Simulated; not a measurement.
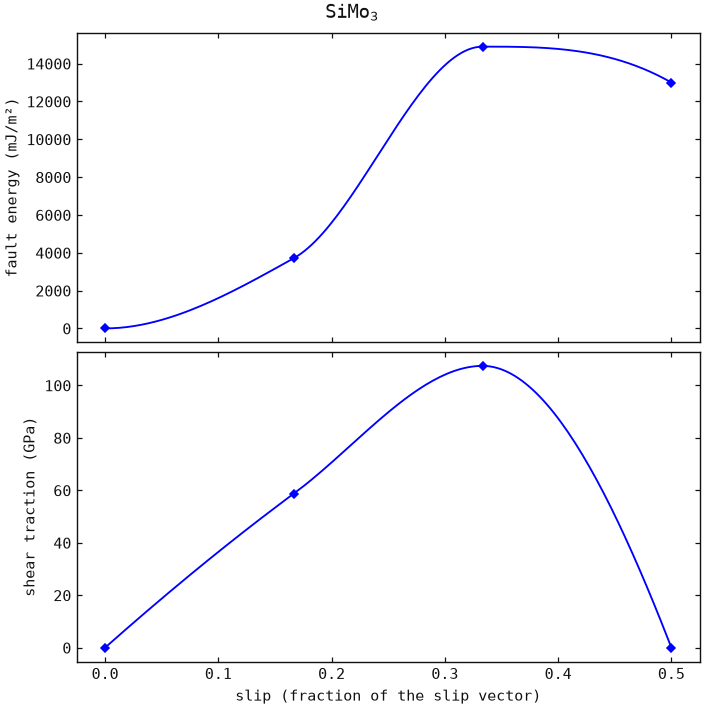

The plot gives the computed fault energy and shear traction against slip for SiMo₃, space group Pm-3n (No. 223).

The given structure:
```yaml
crystal:
  lattice:
    - [0.00000, -4.90645, 0.00000]
    - [0.00000, 0.00000, -4.90645]
    - [9.81291, 0.00000, 0.00000]
  atoms:
    - { symbol: Si, position: [0.00000, 0.00000, 0.43750] }
    - { symbol: Si, position: [0.00000, 0.00000, 0.93750] }
    - { symbol: Si, position: [0.50000, 0.50000, 0.18750] }
    - { symbol: Si, position: [0.50000, 0.50000, 0.68750] }
    - { symbol: Mo, position: [0.00000, 0.50000, 0.06250] }
    - { symbol: Mo, position: [0.00000, 0.50000, 0.56250] }
    - { symbol: Mo, position: [0.25000, 0.00000, 0.18750] }
    - { symbol: Mo, position: [0.25000, 0.00000, 0.68750] }
    - { symbol: Mo, position: [0.00000, 0.50000, 0.31250] }
    - { symbol: Mo, position: [0.00000, 0.50000, 0.81250] }
    - { symbol: Mo, position: [0.75000, 0.00000, 0.18750] }
    - { symbol: Mo, position: [0.75000, 0.00000, 0.68750] }
    - { symbol: Mo, position: [0.50000, 0.25000, 0.93750] }
    - { symbol: Mo, position: [0.50000, 0.25000, 0.43750] }
    - { symbol: Mo, position: [0.50000, 0.75000, 0.93750] }
    - { symbol: Mo, position: [0.50000, 0.75000, 0.43750] }
```

Calculation: rigid slide of a crystal across a plane by tilting cell vector c, one fault a cell, unrelaxed, by plane-wave density functional theory with PAW datasets, free energies less that of the undisturbed cell; scalar-relativistic. Level: PBE, no spin polarisation.

wave cutoff 420 eV; k mesh 8×8×4; occupations Gaussian; smearing width 0.15 eV; k shift (0, 0, 0) (mesh steps); start relaxed; height of the cut 0 (fraction of cell vector c); slip vector (1, -1) (multiples of cell vectors a and b).

How high is the barrier to slip, and is there a metastable fault?

The highest fault energy among the points, a lower bound to the barrier to rigid slip along this vector, is 14900 mJ/m² at slip 0.333; a local minimum shows at slip 0.5 or so, which may mark a metastable fault.

What does the shear traction do across the range?

It goes from 0 GPa at slip 0.0000 to 0 GPa at 0.5000, not monotonically, with a high of 107 GPa at 0.3333.

Limits of the calculation: atoms far too close at some points of the scan.

The computed values:

```json
{"slip (fraction of the slip vector)": "0.0000", "fault energy (mJ/m²)": "0.0", "shear traction (GPa)": "0"}
{"slip (fraction of the slip vector)": "0.1667", "fault energy (mJ/m²)": "3714.0", "shear traction (GPa)": "59"}
{"slip (fraction of the slip vector)": "0.3333", "fault energy (mJ/m²)": "14893.2", "shear traction (GPa)": "107"}
{"slip (fraction of the slip vector)": "0.5000", "fault energy (mJ/m²)": "12996.2", "shear traction (GPa)": "0"}
```

Time and hardware: 4 of the runs behind this (PBE single point; inputs of 16 atoms) took 36 s to 3.3 min of wall time each, on 2 threads of virtual AMD Turin (Zen 5). Launch command: `dft run input.yaml --threads 2 --pin off --max-ram 5120MiB --backend cpu --events-out ev --progress --plain --runs-dir out`. The hosts were shared with other jobs. The program was a development build.
